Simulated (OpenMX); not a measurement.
**A series of single points on Hf**

System: Hf (Fm-3m, 1 atom in the cell).
Method: Kohn-Sham DFT of a periodic cell, PBE, OpenMX 2013 PBE set, no spin polarisation (OpenMX 3.8.5).

The 7 runs differ only in the geometry, by an even scaling of the cell at fixed fractional positions. The structure derives from an entry of the Crystallography Open Database.

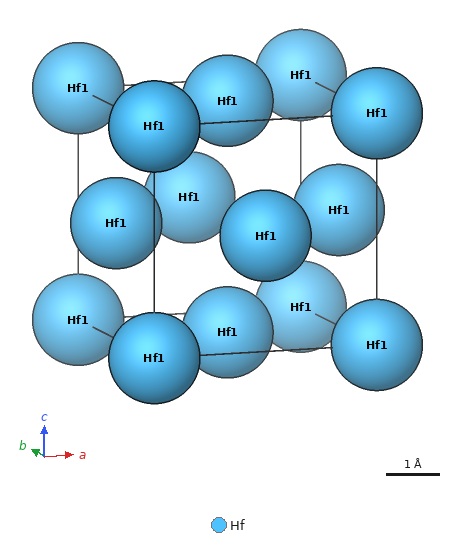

Figure 1. The structure of run 4 (spheres-only view of the cell 4 times as large as that of the calculation, set on its symmetry axes, seen slightly off an axis; atoms are numbered from 1 in the order of the input).

## Input of run 4
```
System.CurrrentDirectory             ./
System.Name                          Hf
DATA.PATH                            ./DFT_DATA13
level.of.stdout                      1
level.of.fileout                     1
Species.Number                       1
<Definition.of.Atomic.Species
  Hf  Hf7.0-s3p2d2f1         Hf_PBE13
Definition.of.Atomic.Species>

Atoms.Number                         1
Atoms.SpeciesAndCoordinates.Unit     FRAC
<Atoms.SpeciesAndCoordinates
    1  Hf    0.0000000000    0.0000000000    0.0000000000   6.000  6.000
Atoms.SpeciesAndCoordinates>

Atoms.UnitVectors.Unit               Ang
<Atoms.UnitVectors
     0.0000000000    2.2200000000    2.2200000000
     2.2200000000    0.0000000000    2.2200000000
     2.2200000000    2.2200000000    0.0000000000
Atoms.UnitVectors>

scf.XcType                           GGA-PBE
scf.SpinPolarization                 off
scf.ElectronicTemperature            580.226
scf.energycutoff                     350.0
scf.maxIter                          100
scf.EigenvalueSolver                 band
scf.Kgrid                            11 11 11
scf.Mixing.Type                      rmm-diisk
scf.Init.Mixing.Weight               0.05
scf.Min.Mixing.Weight                0.001
scf.Max.Mixing.Weight                0.3
scf.Mixing.History                   25
scf.Mixing.StartPulay                8
scf.criterion                        1.0e-8
scf.stress.tensor                    on
MD.Type                              nomd
```

Command:
```bash
openmx Hf.dat -nt 1 > Hf.std
```

Run 6 has the same physical settings and fractional positions; its lattice vectors (Å) are:
```
   0.000000    2.249214    2.249214
   2.249214    0.000000    2.249214
   2.249214    2.249214    0.000000
```

## Results, with one run withheld

| run | volume per atom (Å³) | free energy per atom, from the lowest run given (meV) |
| --- | --- | --- |
| 1 | 20.569 | 56.60 |
| 2 | 21.007 | 31.68 |
| 3 | 21.444 | 14.52 |
| 4 | 21.882 | 3.99 |
| 5 | 22.320 | 0.00 |
| 6 | 22.757 | ? |
| 7 | 23.195 | 8.02 |

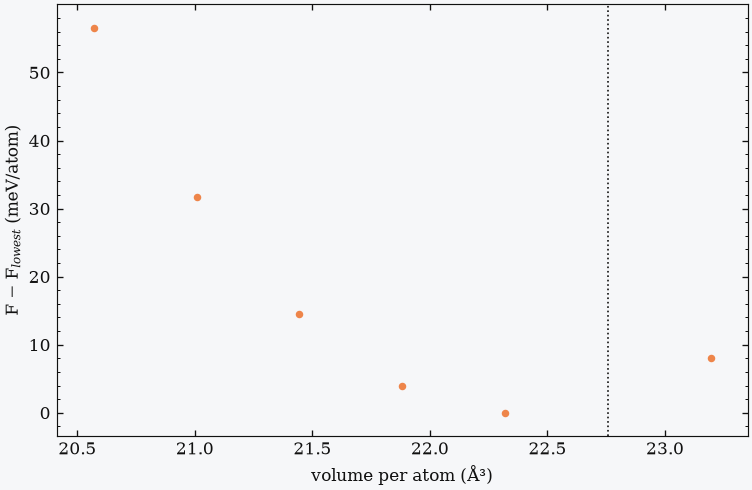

Figure 2. Free energy per atom of the runs given; the dotted line marks run 6.

Estimate the energy of run 6 from the others.

A cubic polynomial in V^(−2/3) (the Birch–Murnaghan form), fitted to the 6 runs given, misses them by at most 0.09 meV per atom. With x = V^(−2/3) − 0.12851 Å⁻², it reads F = 7.4513 + 5608.2 x + 1.0313e+06 x² + 6.5198e+05 x³ (meV per atom). At run 6 it gives 1.44 meV per atom, and the run itself gives 1.37. The fit has its minimum at 22.416 Å³ per atom, where V d²F/dV² gives 103 GPa: the bulk modulus at this level, since symmetry fixes the shape and the positions.

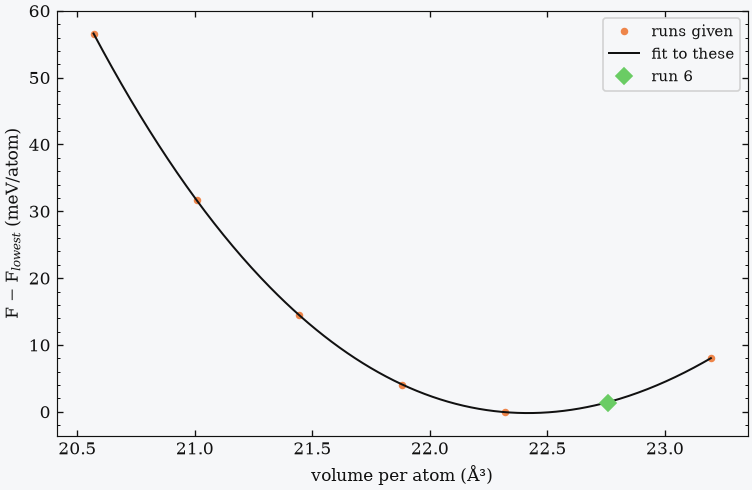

Figure 3. The fit and the withheld run.

## Some lines of the output (run 6)
```
[...]
  Cell_Volume =    153.574378216134 (Bohr^3)
        Total energy (Hartree) at MD = 1
   kloop=0
   kloop=1
   kloop=665
```

Notes: Spin–orbit coupling is left out, which matters for Hf. With a small basis of atomic orbitals these values can differ much from converged plane-wave results.

Timing: 7 timed runs behind this (PBE single point) needed 53 to 60 s of wall time each (median 55 s), on one thread of Arm Neoverse V1. The hosts were shared with other jobs, which can slow a run.
